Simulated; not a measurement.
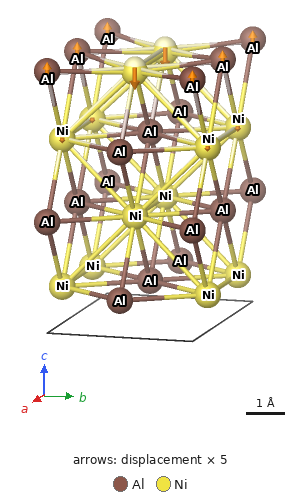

This is a constrained relaxation of a slab of composition AlNi (cut from the Pm-3m phase). The starting structure is drawn faded, the final one solid; orange arrows show the displacements, magnified 5 times.

Style: ball-and-stick. Shown: the 2 × 1 repeat of the cell, outlined in the plane, without the vacuum, slightly off an axis.

Case: clean slab, lower half held. The slab is the (1 1 0) face of AlNi. 4 atoms are held fixed.

Computed with DFT PBEsol, scalar-relativistic, plane waves, PAW.

Input file:
```yaml
crystal:
  lattice:
    - [2.862165552, 0.0, 0.0]
    - [0.0, 4.0477133414, 0.0]
    - [0.0, 0.0, 23.0715700121]
  atoms:
    - { symbol: Al, position: [0.0, 0.5, 0.368418794] }
    - { symbol: Ni, position: [0.5, 0.0, 0.368418794] }
    - { symbol: Al, position: [0.0, 0.0, 0.456139598] }
    - { symbol: Ni, position: [0.5, 0.5, 0.456139598] }
    - { symbol: Al, position: [0.0, 0.5, 0.543860402] }
    - { symbol: Ni, position: [0.5, 0.0, 0.543860402] }
    - { symbol: Al, position: [0.0, 0.0, 0.631581206] }
    - { symbol: Ni, position: [0.5, 0.5, 0.631581206] }
basis:
  ecutwfc: 420
kpoints:
  mp_grid: { grid: [10, 7, 1] }
hamiltonian:
  xc: pbesol
scf:
  occupations: { method: gaussian, width: 0.1 }
output:
  forces: true
  eigenvalues: true
  write_density: true
  write_potential: true
  elf: true
  volumetric_format: npy
relax:
  adjacent_minimum: "off"
  f_tol: 0.03
  max_steps: 70
  constraints: [{ sites: [0, 1, 2, 3] }]
efield:
  axis: 3
  dipole_correction: true
  ramp_width: 0.04
```

Command:
```bash
dft run input.yaml --threads 2 --pin off --max-ram 5120MiB --backend cpu --events-out ev --progress --plain --runs-dir out
```

Question: Describe the change and its energy.

Answer: The atom that moves furthest is Ni8 (0.12 Å along the normal (−c)). Largest moves by element: Ni 0.12 Å, Al 0.06 Å. The lattice vectors keep their values. Near-neighbour distances that change, for instance: Al5–Ni8 2.479 → 2.382 Å, Ni6–Al7 2.479 → 2.557 Å, Ni6–Ni8 2.862 → 2.798 Å, Al3–Ni6 2.479 → 2.454 Å. Among the angles between lasting bonds that change: Ni8–Al7–Ni8 180.0° → 171.3°, Ni6–Al7–Ni8 109.5° → 105.0°, Ni6–Al7–Ni8 70.5° → 67.4°. Over 4 geometry steps the energy falls by 68.1 meV per cell of the calculation. The largest force component left free by the constraints goes from 0.72 to 0.0038 eV/Å.

A run of the PBEsol relaxation behind this (8 atoms in its input) needed 2 min of wall time on 2 threads of Arm Neoverse V1, with a peak memory of 0.62 GiB. The host was shared, so the time is rough. The program was a development build.
